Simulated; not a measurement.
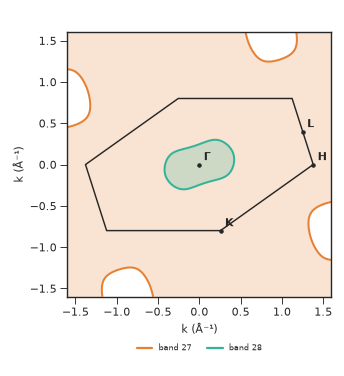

TiO (P-62m): cut through the Fermi surface in the plane through Γ, H and L, filled states shaded.

Method: DFT PBE, scalar-relativistic, plane waves, PAW; levels and slopes on a dense k mesh at the converged density. No spin polarisation. Mesh 24×24×36, interpolated with the band slopes. Unrelaxed database geometry. The cell comes from a database of computed structures, not from a measurement.

### At which labelled points is each band filled?

```csv
band,Γ,K,H,L
band 27,filled,filled,filled,filled
band 28,filled,empty,empty,empty
```

No Hubbard term was used and no spin, so a compound that is really a magnetic or Mott insulator can come out metallic. A magnetic state wasn't tried and may lie lower.

The run behind this (6 atoms in its input) needed 58 s of wall time on 2 threads of Intel Xeon 6975P-C (Granite Rapids), with a peak memory of 1.3 GiB. The host was shared, and the program was a development build.
